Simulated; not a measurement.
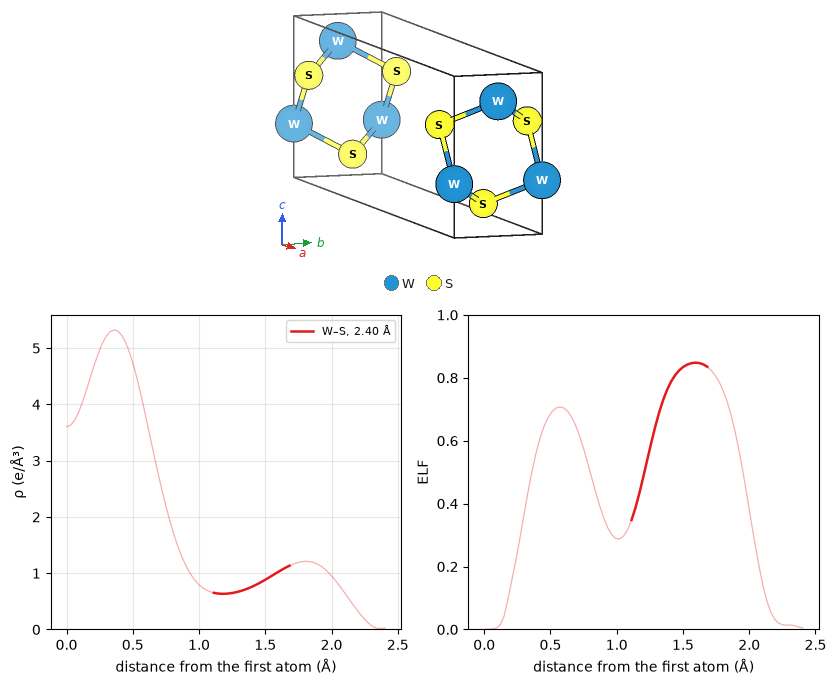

*WS2. Valence pseudo-density and electron localisation function along straight lines between neighbouring atoms. Thin, pale parts lie inside the atomic spheres. The structure is drawn too.*

Space group Amm2; a structure from a database of computed crystals, not necessarily the ambient phase; changed on purpose from its base cell (strain +0.0150 x Voigt [0, 1, 0, 0, 0, 0], atoms carried along).

Level of theory: DFT PBEsol, scalar-relativistic, plane waves, PAW.

The density is the valence pseudo-density of a PAW calculation; it isn't the true density close to the nuclei.

Q: What can be read from the curves?

A: W–S (2.40 Å): the density is about 0.64 e/Å³ at the midpoint; the ELF peaks at about 0.85 in the valence shell of S, 0.8 Å from its nucleus, and is about 0.50 at the midpoint.

Cost: the PBEsol single point behind this (3 atoms in its input) took 20 s on one thread of Arm Neoverse V2, with a peak memory of 0.46 GiB. The host was shared with other jobs. The program was a development build.
